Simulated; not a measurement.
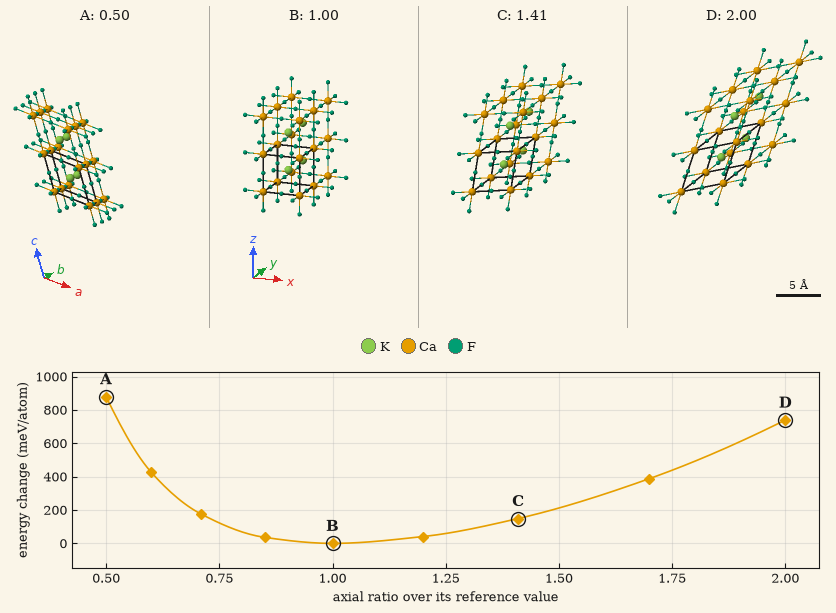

Energy scan for crystalline KCaF₃ (Pm-3m), in which the ratio of the cell's length along [111] to its lengths across, counted as 1 for the reference, is changed at fixed volume (a trigonal path), with the atoms kept at their fractional coordinates. x, y and z are the Cartesian axes of the input. The lettered frames are marked on the plot. The picture is a ball-and-stick view of the cell of the calculation, repeated 1 × 2 × 2 with one cell outlined, seen slightly off an axis.

Level of theory: DFT PBEsol, scalar-relativistic, plane waves, PAW. Settings: plane-wave cutoff 420 eV; k-point mesh 6 × 6 × 6; occupations gaussian; smearing width 0.05 eV; no spin polarisation. Energies (free energies at the smearing named) are counted from the cell as listed in its source, which wasn't relaxed.

**What does the scan show?**

The lowest computed point lies at the relative ratio 1.00 (0 meV/atom). The end points stand at 880 meV/atom (0.50) and 739 meV/atom (2.00). The unrelaxed reference is under a pressure of −2.4 GPa. The distortion takes the space group from Pm-3m to R-3m. At the relative ratio 2.00 the cell of the drawing goes a 4.482 → 5.031 Å, b 4.482 → 5.031 Å, c 4.482 → 5.031 Å, α 90.0° → 60.0°, β 90.0° → 60.0°, γ 90.0° → 60.0°.

Cost: 9 of the runs behind this (PBEsol single point; inputs of 5 atoms) needed 2.5 to 4.8 s of wall time each (median 4 s), on one thread (processor not recorded). The program was a development build.
